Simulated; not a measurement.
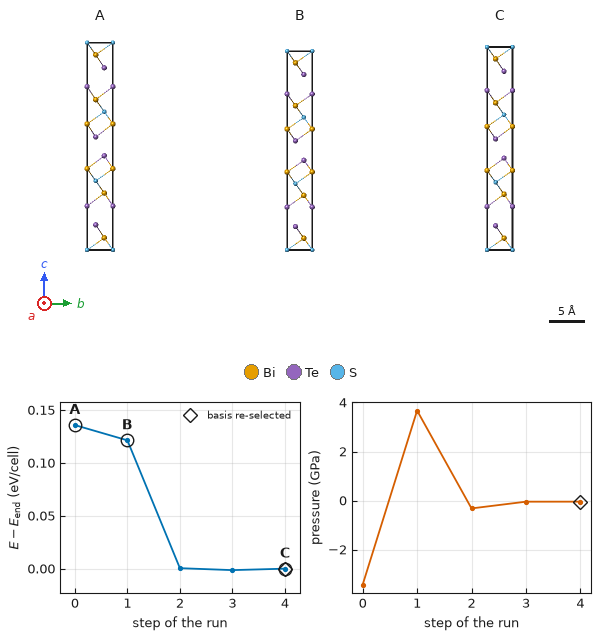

Frames of a relaxation of a crystal of Bi₂Te₂S (set up in R-3m) (coarse preliminary run), marked on the history of the run. Style: ball-and-stick. Shown: the conventional cell (3 times the calculation's cell), along the a axis. Lengths and directions refer to the drawn axes.

All numbers below come from DFT PBE+D3(BJ), scalar-relativistic, plane waves, PAW. Set-up: plane-wave cutoff 420 eV; k-point mesh 6 × 6 × 6; occupations gaussian; smearing width 0.1 eV; no spin polarisation; cell and atoms relaxed; force threshold 0.05 eV/Å; at most 80 steps.

What happens along the run?

The largest moves relative to the cell, 0.056 Å, are those of Te atoms. Largest moves by element: Te 0.056 Å, Bi 0.008 Å. S stays in place. The drawn cell changes as follows: a = b 4.317 → 4.249 Å (−1.6 %), c 30.013 → 29.375 Å (−2.1 %); the volume changes by −5.2 %. Some distances before and after: Bi–Te 3.122 → 3.038 Å, Bi–S 3.052 → 2.994 Å. The space group stays R-3m (No. 166). Over 3 accepted moves (4 points after the start) the energy falls by 0.136 eV per cell of the calculation. The largest force component goes from 0.69 to 0.013 eV/Å. The pressure goes from −3.43 to −0.05 GPa. The SCF was repeated once at an unchanged geometry on a basis and grid sized afresh for the cell, which shifted the energy by 1.4 meV per cell of the calculation at most. From step 0 to 1: Te atoms move most (0.11 Å), volume −9.0 %, energy −14.4 meV per cell of the calculation. From step 1 to 4: Te atoms move most (0.05 Å), volume +4.2 %, energy −0.121 eV per cell of the calculation.

```json
{"step": "0", "E − E(0), meV/atom": "0.00", "largest force component, eV/Å": "0.6868", "pressure, GPa": "-3.43", "volume, Å³/atom": "32.294", "note": ""}
{"step": "1", "E − E(0), meV/atom": "-2.88", "largest force component, eV/Å": "0.8707", "pressure, GPa": "3.67", "volume, Å³/atom": "29.387", "note": ""}
{"step": "2", "E − E(0), meV/atom": "-27.06", "largest force component, eV/Å": "0.1005", "pressure, GPa": "-0.32", "volume, Å³/atom": "30.746", "note": ""}
{"step": "3", "E − E(0), meV/atom": "-27.43", "largest force component, eV/Å": "0.0128", "pressure, GPa": "-0.05", "volume, Å³/atom": "30.618", "note": ""}
{"step": "4", "E − E(0), meV/atom": "-27.15", "largest force component, eV/Å": "0.0126", "pressure, GPa": "-0.05", "volume, Å³/atom": "30.618", "note": "same geometry, new basis"}
```

The PBE+D3(BJ) cell relaxation behind this (5 atoms in its input) needed 58 s on one thread (processor not recorded). The command was `dft run input.yaml --threads 1 --pin off --max-ram 3072MiB --backend cpu --events-out ev --progress --plain --runs-dir out`. The program was a development build.
